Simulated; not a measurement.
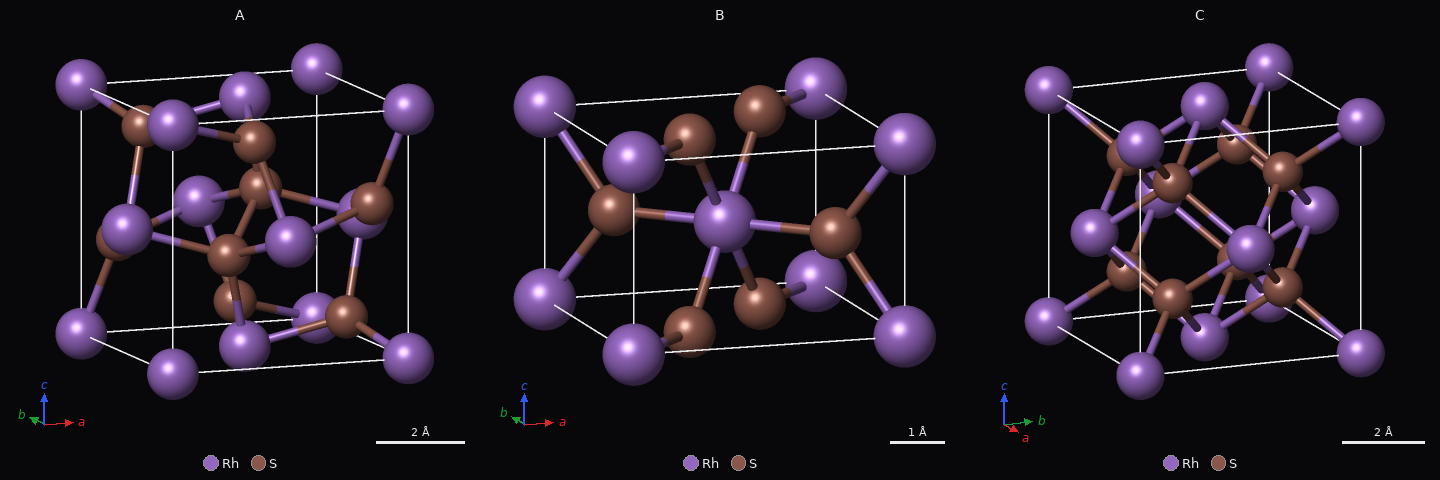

Three structures of RhS₂, each relaxed to rest (conventional cells in solid outline, small ones repeated, each panel with its own scale). Method: DFT PBE, scalar-relativistic, plane waves, PAW, without spin polarisation.

Give the type and space group of each panel.

A: pyrite, Pa-3; B: rutile, P4_2/mnm; C: fluorite (CaF₂ type), Fm-3m.

Which of these is lowest in energy, and how far above it do the others lie?

A, then B (+200 meV/atom) and C (+292 meV/atom), energies at zero smearing.

Collect the results in a table.

| panel | structure | E − E(lowest) (meV/atom) | volume (Å³/atom) | gap (eV) |
| --- | --- | --- | --- | --- |
| A | Pa-3 | 0 | 15.9 | metal |
| B | P4_2/mnm | 200 | 17.9 | metal |
| C | Fm-3m | 292 | 16.5 | metal |

Some of these may be structure types tried for this composition rather than known phases, and the most stable form need not be among them. Gaps are taken on the k-mesh or band path of each run.

Run times: 3 timed runs behind this (PBE cell relaxation; inputs of 3 to 12 atoms) took 16 s to 2.9 min of wall time each, on one thread of Arm Neoverse V1 or Arm Neoverse V2. The hosts were shared, and the program was a development build.
